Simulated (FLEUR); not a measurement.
System: layered hexagonal BN, space group P6_3/mmc (No. 194), 4 atoms in the cell.

```cif
data_structure
_symmetry_space_group_name_H-M 'P 1'
_symmetry_Int_Tables_number 1
_cell_length_a 2.4982
_cell_length_b 2.4982
_cell_length_c 6.6357
_cell_angle_alpha 90.000
_cell_angle_beta 90.000
_cell_angle_gamma 120.000
_cell_volume 35.87
loop_
_atom_site_label
_atom_site_type_symbol
_atom_site_fract_x
_atom_site_fract_y
_atom_site_fract_z
_atom_site_occupancy
N1 N 0.66667 0.33333 0.25000 1
N2 N 0.33333 0.66667 0.75000 1
B1 B 0.66667 0.33333 0.75000 1
B2 B 0.33333 0.66667 0.25000 1
```

FLEUR MaX-R8.1 (later development tree); r2SCAN, all-electron, no spin polarisation, no spin-orbit coupling, 12×12×4 k mesh, Fermi-Dirac smearing of 0.05 eV.

What does the calculation give for the electronic structure? The path is Γ–M–K–Γ–A–L–H–A|L–M|K–H.

The bands leave a gap. The gap along this path is 4.82 eV and indirect, from the valence-band top between K and Γ to the conduction-band bottom at M; the smallest direct gap is 5.30 eV, at M. At H the top valence band lies only 0.04 eV lower. The top valence band spans 3.4 eV and the lowest conduction band 4.1 eV. The direct gaps are 6.97 eV at Γ, 6.27 eV at L and 5.64 eV at K.

The meta-GGA is that of a development version, with a GGA for the radial functions and cores and without core tails. LDA, GGA and most meta-GGA functionals understate gaps.

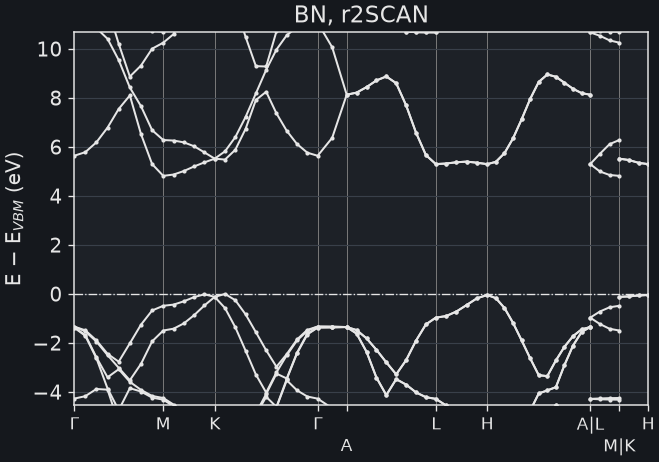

Band structure. Energies are counted from the top of the valence band.

Run time: the r2SCAN band structure behind this (4 atoms in its input) took 2.9 min on one thread of Arm Neoverse V2. Launch command: `inpgen -f crystal.txt -profile fastHighL; fleur_MPI; fleur_MPI (bands)`. The host was shared with other jobs, which can slow a run.
